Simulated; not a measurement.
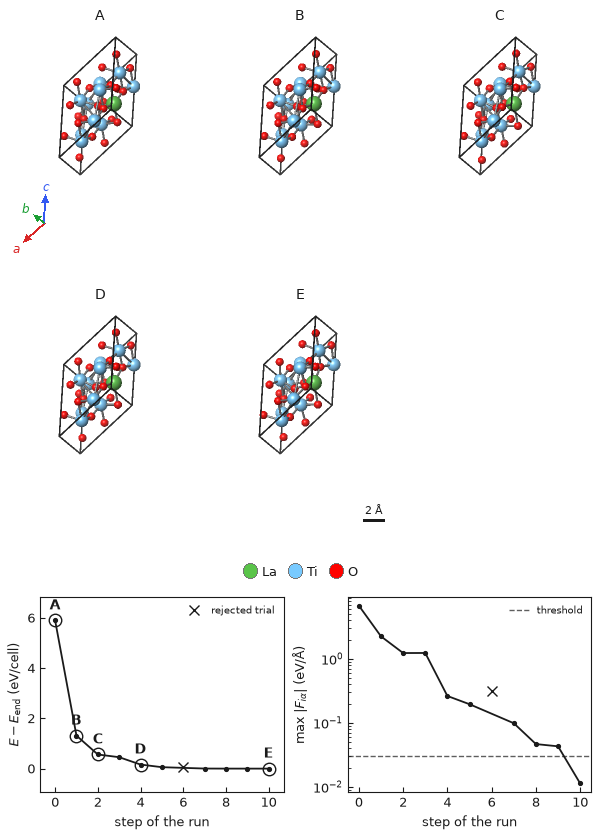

Frames of a relaxation of a defect cell of composition LaTi₉O₂₀, marked on the history of the run. A ball-and-stick model of the cell of the calculation (origin shifted), seen from a free direction.

Level of theory: DFT PBEsol, scalar-relativistic, plane waves, PAW.

The input:
```yaml
crystal:
  lattice:
    - [5.6531883446, 1.8843961149, -4.7791527478]
    - [-1.8843961149, 5.6531883446, 4.7791527478]
    - [1.8843961149, -5.6531883446, 4.7791527478]
  atoms:
    - { symbol: La, position: [0.4, 0.8, 0.6], spin: 0.143 }
    - { symbol: Ti, position: [0.6, 0.2, 0.4] }
    - { symbol: Ti, position: [0.0, 1.0, 0.0] }
    - { symbol: Ti, position: [0.8, 0.6, 0.2] }
    - { symbol: Ti, position: [0.2, 0.4, 0.8] }
    - { symbol: Ti, position: [0.1, 0.45, 0.15] }
    - { symbol: Ti, position: [0.3, 0.85, 0.95] }
    - { symbol: Ti, position: [0.7, 0.65, 0.55] }
    - { symbol: Ti, position: [0.5, 0.25, 0.75] }
    - { symbol: Ti, position: [0.9, 0.05, 0.35] }
    - { symbol: O, position: [0.1, 0.657430442, 0.357430442], spin: 0.143 }
    - { symbol: O, position: [0.3, 0.057430442, 0.157430442] }
    - { symbol: O, position: [0.7, 0.857430442, 0.757430442], spin: 0.143 }
    - { symbol: O, position: [0.5, 0.457430442, 0.957430442] }
    - { symbol: O, position: [0.9, 0.257430442, 0.557430442] }
    - { symbol: O, position: [1.0, 0.207430442, 0.207430442] }
    - { symbol: O, position: [0.2, 0.607430442, 0.007430442] }
    - { symbol: O, position: [0.6, 0.407430442, 0.607430442] }
    - { symbol: O, position: [0.4, 0.007430442, 0.807430442], spin: 0.143 }
    - { symbol: O, position: [0.8, 0.807430442, 0.407430442] }
    - { symbol: O, position: [0.1, 0.242569558, 0.942569558] }
    - { symbol: O, position: [0.3, 0.642569558, 0.742569558], spin: 0.143 }
    - { symbol: O, position: [0.7, 0.442569558, 0.342569558] }
    - { symbol: O, position: [0.5, 0.042569558, 0.542569558], spin: 0.143 }
    - { symbol: O, position: [0.9, 0.842569558, 0.142569558] }
    - { symbol: O, position: [0.4, 0.592569558, 0.392569558], spin: 0.143 }
    - { symbol: O, position: [0.6, 0.992569558, 0.192569558] }
    - { symbol: O, position: [0.0, 0.792569558, 0.792569558] }
    - { symbol: O, position: [0.8, 0.392569558, 0.992569558] }
    - { symbol: O, position: [0.2, 0.192569558, 0.592569558] }
  host:
    lattice:
      - [-1.8843961149, 1.8843961149, 4.7791527478]
      - [1.8843961149, -1.8843961149, 4.7791527478]
      - [1.8843961149, 1.8843961149, -4.7791527478]
    atoms:
      - { symbol: Ti, position: [0.0, 0.0, 0.0] }
      - { symbol: Ti, position: [0.75, 0.25, 0.5] }
      - { symbol: O, position: [0.957430442, 0.457430442, 0.5] }
      - { symbol: O, position: [0.207430442, 0.207430442, 0.0] }
      - { symbol: O, position: [0.542569558, 0.042569558, 0.5] }
      - { symbol: O, position: [0.792569558, 0.792569558, 0.0] }
basis:
  ecutwfc: 420
  xc_grid: 2
kpoints:
  mp_grid: { grid: [2, 2, 2], shift: [0.5, 0.5, 0.5] }
hamiltonian:
  xc: pbesol
scf:
  occupations: { method: gaussian, width: 0.02 }
  lower_state_search: "off"
output:
  forces: true
  stress: false
  eigenvalues: true
  populations: true
  charged_corrections:
    defect_position: [0.4, 0.8, 0.6]
    epsilon: [[61.3777, 0.0, 0.0], [0.0, 61.3777, 0.0], [0.0, 0.0, 29.3022]]
  write_density: true
  write_potential: true
  elf: true
  volumetric_format: npy
magnetization:
  spin_polarized: true
relax:
  adjacent_minimum: "off"
  f_tol: 0.03
  max_steps: 40
```

Run as
```bash
dft run input.yaml --threads 8 --pin off --max-ram 16384MiB --backend cpu --events-out ev --progress --plain --runs-dir out
```

> Describe the path.

The energy falls by 5.896 eV per cell of the calculation in 9 accepted moves (10 points after the start). Largest force component: 6.8 eV/Å at the start, 0.011 eV/Å at the end. The line search rejected the trial step at point 6 of the run, counted from 0. The largest moves, 0.49 Å, are those of O11, O13, O22 and O24. O13 goes along [2 1 −1]. Largest moves by element: O 0.49 Å, Ti 0.15 Å. La stays in place. The cell stays as it was. Near-neighbour distances that change, for instance: La1–O19 1.983 → 2.344 Å, La1–O11 1.928 → 2.208 Å, Ti2–Ti8 3.043 → 2.905 Å, La1–Ti6 3.043 → 3.164 Å. Among the angles between lasting bonds that change: La1–O24–Ti2 155.6° → 138.5°, Ti7–O19–Ti9 155.6° → 170.0°, O11–La1–O13 155.6° → 145.8°. From step 0 to 1: O atoms move most (0.20 Å), energy −4.584 eV per cell of the calculation. From step 1 to 2: O atoms move most (0.20 Å), energy −0.750 eV per cell of the calculation. From step 2 to 4: O atoms move most (0.13 Å), energy −0.401 eV per cell of the calculation. From step 4 to 10: O atoms move most (0.24 Å), energy −0.162 eV per cell of the calculation.

Limits of the set-up: the k-point mesh may be coarse for a cell with partly filled bands; the periodic images lie only 7.6 Å apart, so the values are limited by the cell's size.

Run time: the PBEsol relaxation behind this (30 atoms in its input) took 1.9 min of wall time on 8 threads of Arm Neoverse V1, with a peak memory of 1.7 GiB. The machine was shared with other jobs. The program was a development build.
